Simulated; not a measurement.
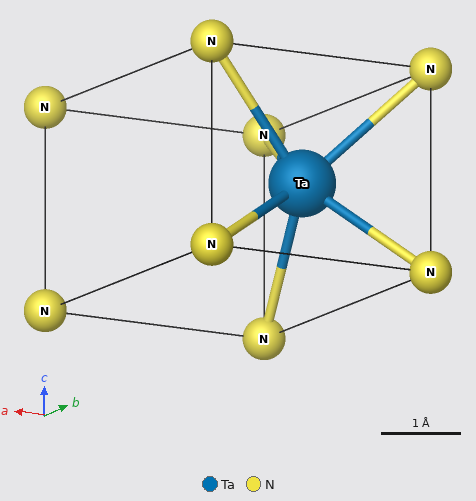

Normal modes of a crystal of TaN relaxed at 4 GPa, at the zone centre. A ball-and-stick model of the cell of the calculation, seen from a free direction.

The calculation used DFT PBEsol, scalar-relativistic, plane waves, PAW.

Input file:
```yaml
crystal:
  lattice:
    - [2.9130891655, 0.0, 0.0]
    - [-1.4565445828, 2.5228092208, 0.0]
    - [0.0, 0.0, 2.8611666242]
  atoms:
    - { symbol: Ta, position: [0.3333333333, 0.6666666667, 0.5] }
    - { symbol: "N", position: [0.0, 0.0, 0.0] }
basis:
  ecutwfc: 420
kpoints:
  mp_grid: { grid: [18, 18, 14] }
hamiltonian:
  xc: pbesol
scf:
  occupations: { method: fermi_dirac, width: 0.15 }
output:
  eigenvalues: true
phonons:
  method: dfpt
  eigenvectors: true
```

Command:
```bash
dft run input.yaml --threads 1 --pin off --max-ram 3072MiB --backend cpu --events-out ev --progress --plain --runs-dir out
```

The frequencies depend somewhat on the k-mesh and the smearing.

### List the optical modes.

The calculation's cell holds 2 atoms, so there are 3 optical modes, in 2 levels. The optical modes span E′ + A₂″. No level is unstable.

| level | symmetry | frequency (cm⁻¹) | activity |
| --- | --- | --- | --- |
| 1 | E′ | 541 | infrared- and Raman-active |
| 2 | A₂″ | 569 | infrared-active |

In this calculation the crystal has no gap, so free carriers would screen its infrared response.

The displacement patterns (one member of each degenerate set):

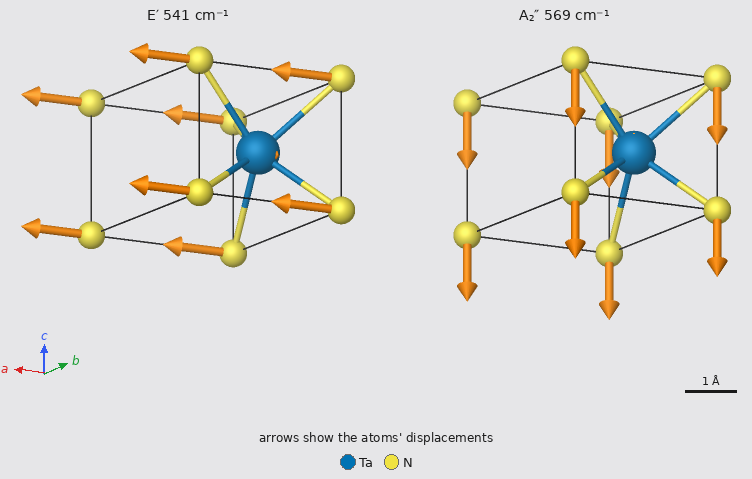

Cost: the PBEsol phonon run behind this took 3 min on one thread of Intel Xeon at 2.5 GHz (Skylake/Cascade Lake), with a peak memory of 0.87 GiB. The host was shared with other jobs. The program was a development build.
